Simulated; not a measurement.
PrMg₃ (Fm-3m, No. 225): the geometry given to an electronic-structure calculation, possibly off equilibrium.

```
Mg Pr
1.0
     7.38800    0.00000    0.00000
     0.00000    7.38800    0.00000
     0.00000    0.00000    7.38800
Mg Pr
12 4
Direct
  0.50000 0.00000 0.00000
  0.25000 0.75000 0.75000
  0.25000 0.25000 0.75000
  0.50000 0.50000 0.50000
  0.25000 0.25000 0.25000
  0.25000 0.75000 0.25000
  0.00000 0.00000 0.50000
  0.75000 0.75000 0.25000
  0.75000 0.25000 0.25000
  0.00000 0.50000 0.00000
  0.75000 0.25000 0.75000
  0.75000 0.75000 0.75000
  0.00000 0.00000 0.00000
  0.00000 0.50000 0.50000
  0.50000 0.00000 0.50000
  0.50000 0.50000 0.00000
```

What will a Z-contrast image along [110] show? Simulated incoherent Z contrast: every atom adds Z^1.8 spread by a probe of 1.11 Å full width; channelling and multiple scattering are left out. The probe carries 15 % of its weight in a tail 2.5 times as wide. Shot noise was added.

The columns repeat on a centred rectangular net of 5.22 × 7.39 Å (plane group c2mm). The brightest columns hold 1 Pr per repeat. The Mg columns make no clear peak of their own: they are too faint or too near a brighter column. The shortest distance between visible columns is 4.52 Å in projection (between Pr columns). Along the beam the structure repeats every 5.22 Å (by the cell; the image doesn't show it).

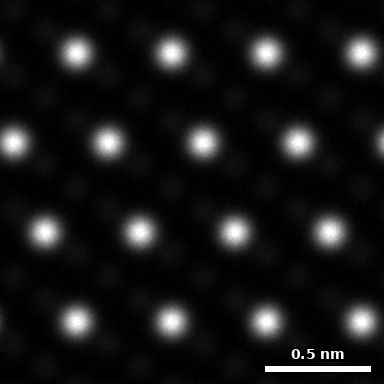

The simulated image.

Cost: the run behind this (4 atoms in its input) needed 20 s of wall time on 2 threads (processor not recorded). The program was a development build.
